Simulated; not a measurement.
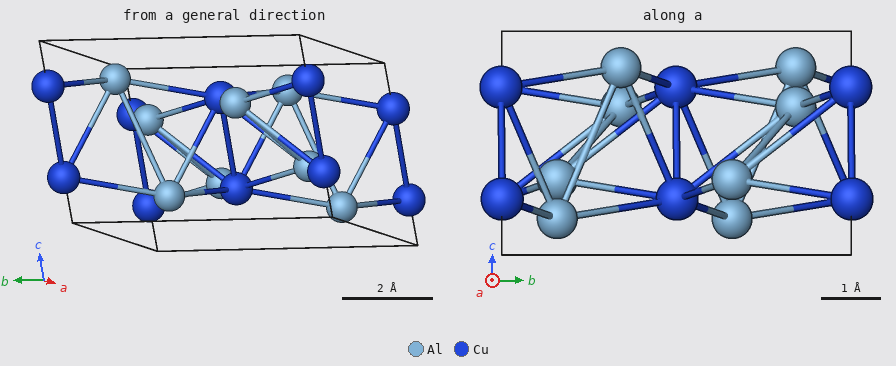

Ball-and-stick drawing of the structure, looking from a general direction and along the a axis. The frame is the conventional unit cell; atoms at its boundary are shown with their periodic copies.

Cell parameters: a = 7.546 Å, b = 5.992 Å, c = 4.833 Å, α = 90.00°, β = 127.49°, γ = 90.00°.

Sticks join Al–Al up to 2.89 Å, Al–Cu up to 2.83 Å, Cu–Cu up to 2.71 Å (cut-off distances).

**What is the formula unit?**

Al$_{2}$Cu. The cell holds 8 Al, 4 Cu, counting shared atoms by their share.

**Lattice type?**

Base-centred monoclinic.

**Name the space group.**

C2/c (No. 15), with Al on 8f and Cu on 4e.

The cell started as a structure listed in the Materials Project. The cell was then strained or its atoms displaced on purpose. The atoms were relaxed in a fixed cell with DFT PBEsol, scalar-relativistic, plane waves, PAW.

A run of the PBEsol relaxation behind this (12 atoms in its input) needed 2.7 min of wall time on one thread of Arm Neoverse V1, with a peak memory of 0.94 GiB. The host was shared, so the time is rough. The program was a development build.
